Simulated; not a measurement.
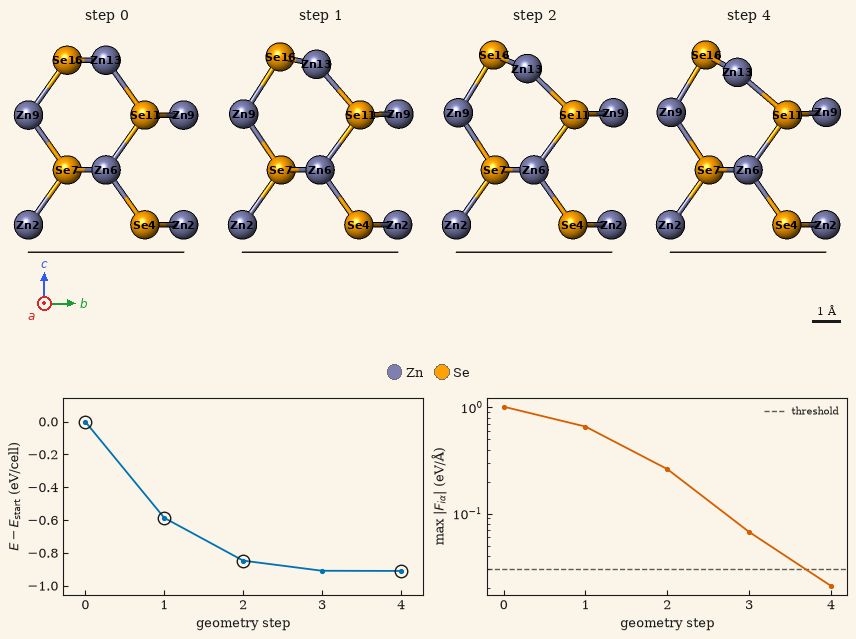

Frames of a constrained relaxation of a slab of composition ZnSe (cut from the F-43m phase), marked on the history of the run. Style: ball-and-stick. Shown: the cell of the calculation, outlined in the plane, without the vacuum (origin shifted), along the a axis.

Case: clean slab, lower planes held. The slab is the (1 1 0) face of ZnSe. 8 atoms are held fixed.

The calculation used an electronic-structure code, DFT PBE+D3(BJ), scalar-relativistic, plane waves, PAW. Settings: plane-wave cutoff 420 eV; k-point mesh 2 × 3 × 1; occupations gaussian; smearing width 0.05 eV; no spin polarisation; dipole correction; atoms relaxed in a fixed cell; force threshold 0.03 eV/Å; at most 70 steps.

### What happens along the run?

The largest moves, 0.59 Å, are those of Zn atoms. By element the largest moves are Zn 0.59 Å, Se 0.23 Å. The lattice vectors keep their values. Near-neighbour distances that change, for instance: Se–Zn 2.449 → 2.516 Å, Se–Zn 2.449 → 2.394 Å, Se–Zn 2.449 → 2.466 Å, Se–Zn 2.449 → 2.443 Å. Bond angles that change, for instance: Zn–Se–Zn 109.5° → 91.2°, Zn–Se–Zn 109.5° → 94.9°, Se–Zn–Se 109.5° → 122.6°. Over 4 geometry steps the energy falls by 0.909 eV per cell of the calculation. Largest force component left free by the constraints: 1 eV/Å at the start, 0.021 eV/Å at the end. The run took 47 s on 4 threads of Intel(R) Xeon(R) 6975P-C (Granite Rapids), on a shared host, peak memory 2.2 GiB. From step 0 to 1: Zn atoms move most (0.19 Å), energy −0.586 eV per cell of the calculation. From step 1 to 2: Zn atoms move most (0.19 Å), energy −0.261 eV per cell of the calculation. From step 2 to 4: Zn atoms move most (0.20 Å), energy −62.8 meV per cell of the calculation.
